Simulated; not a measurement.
# K7Nb8FeO24 (cell with a defect): what the fields show

```
Fe K Nb O
1.0
     0.00000    0.00000   -8.44117
     7.98617    0.00000   -4.22059
     0.00000   -7.98617   -4.22059
Fe K Nb O
1 7 8 24
Direct
  0.34399 0.25000 0.25000
  0.98396 0.25000 0.25000
  0.25022 0.25000 0.75103
  0.75125 0.25000 0.74897
  0.25022 0.75103 0.25000
  0.75125 0.74897 0.25000
  0.50008 0.75000 0.75000
  0.00008 0.75000 0.75000
  0.49109 0.49645 0.49645
  0.98732 0.50615 0.50615
  0.24348 0.50615 0.99385
  0.73753 0.49645 0.00355
  0.24348 0.99385 0.50615
  0.73753 0.00355 0.49645
  0.49963 0.99385 0.99385
  0.98398 0.00355 0.00355
  0.15294 0.25000 0.49726
  0.64124 0.25000 0.50203
  0.89327 0.25000 0.99797
  0.40020 0.25000 0.00274
  0.89152 0.75083 0.50010
  0.39234 0.74917 0.50010
  0.14162 0.75083 0.99990
  0.64244 0.74917 0.99990
  0.15294 0.49726 0.25000
  0.64124 0.50203 0.25000
  0.89152 0.50010 0.75083
  0.39234 0.50010 0.74917
  0.89327 0.99797 0.25000
  0.40020 0.00274 0.25000
  0.14162 0.99990 0.75083
  0.64244 0.99990 0.74917
  0.52212 0.99759 0.50241
  0.02653 0.00140 0.49860
  0.27513 0.00140 0.00140
  0.77453 0.99759 0.99759
  0.26971 0.50241 0.50241
  0.77793 0.49860 0.49860
  0.52212 0.50241 0.99759
  0.02653 0.49860 0.00140
```

Spin-polarised.

Theory: DFT PBE, scalar-relativistic, plane waves, PAW.

In a PAW calculation such maps are meaningful between the atoms, not at the nuclei.

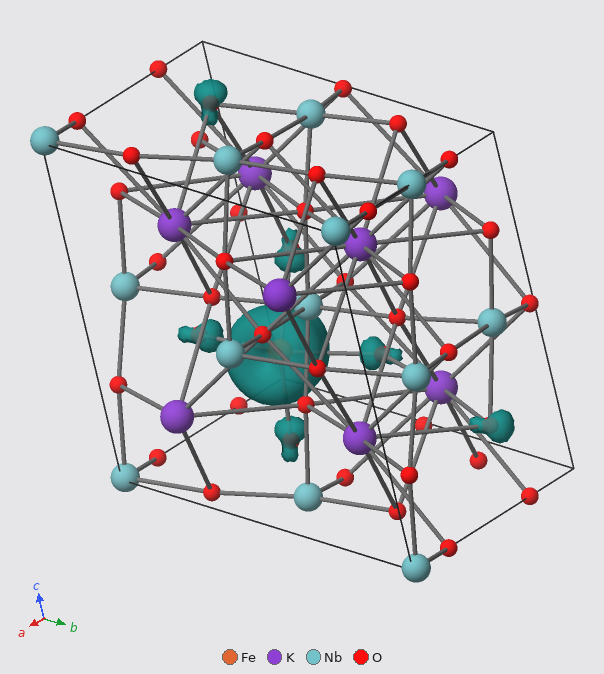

Figure 1. Isosurfaces of the spin density at +0.08 (teal) and −0.08 e/Å³ (pink), seen slightly off an axis. Sticks mark near contacts.

**Describe the spin distribution.**

The largest spin moments sit on Fe: +3.1 μB in one cell of 40 atoms, with smaller moments on O (up to +0.07 μB): a single local moment. The cell of the calculation (40 atoms) carries 3.5 μB of net spin moment. Only one sign reaches the isovalue.

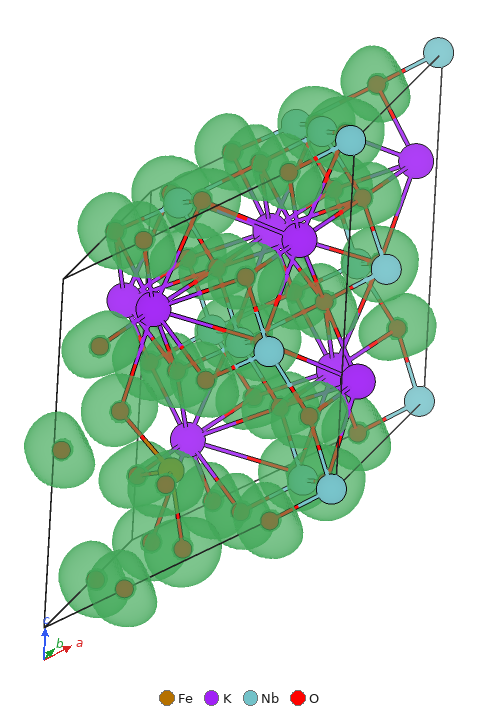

Figure 2. Isosurface of the ELF at 0.6 (green), seen slightly off an axis. Only the valence region is drawn (cores and ρ < 0.01 e/Å³ removed). Sticks mark near contacts.

**What do the ELF domains correspond to?**

The ELF exceeds this value in 24 regions wrapped around O (the valence shell of each), counted in one cell of 40 atoms. Any copies at cell faces, edges or corners count once. Profiles from the grid: Nb–O (1.82 Å): the ELF peaks at about 0.80 in the valence shell of O, 0.5 Å from its nucleus, and drops to about 0.30 between the two atoms. Fe–O (2.06 Å): the ELF peaks at about 0.80 in the valence shell of O, 0.6 Å from its nucleus, and is about 0.15 at the midpoint (no shared electron pair shows on this line).

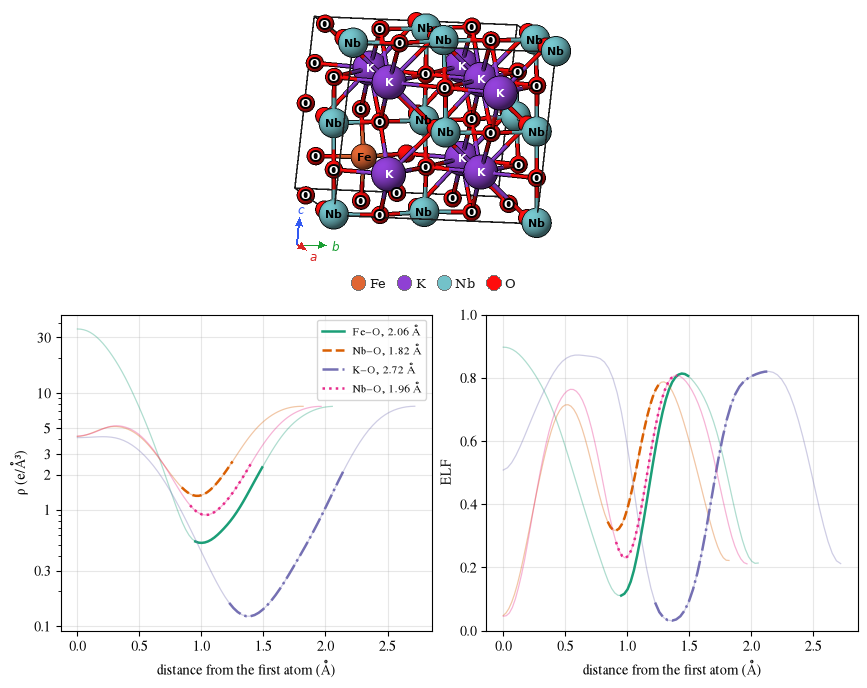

Figure 3. Valence electron density and ELF along straight lines between neighbouring atoms. Thin, pale parts lie inside the atomic spheres. The structure is drawn too.

**What can be read from the curves?**

Fe–O (2.06 Å): ρ at the midpoint is about 0.52 e/Å³; the ELF peaks at about 0.80 in the valence shell of O, 0.6 Å from its nucleus, and is about 0.15 at the midpoint: no shared electron pair shows on this line.
Nb–O (1.82 Å): ρ is about 1.4 e/Å³ halfway; the ELF peaks at about 0.80 in the valence shell of O, 0.5 Å from its nucleus, and drops to about 0.30 between the two atoms.
K–O (2.72 Å): ρ at the midpoint is about 0.12 e/Å³; the ELF is about 0.05 at the midpoint (a largely ionic contact).
Nb–O (1.96 Å): ρ at the midpoint is about 0.93 e/Å³; the ELF peaks at about 0.80 in the valence shell of O, 0.6 Å from its nucleus, and drops to about 0.25 between the two atoms; no shared electron pair shows on this line.

Time and hardware: the PBE relaxation behind this (40 atoms in its input) took 8.4 min (wall time) on 4 threads of Arm Neoverse V1, with a peak memory of 2.4 GiB. Launch command: `dft run input.yaml --threads 4 --pin off --max-ram 6144MiB --backend cpu --events-out ev --progress --plain --runs-dir out`. The host was shared, so the time is rough. The program was a development build.
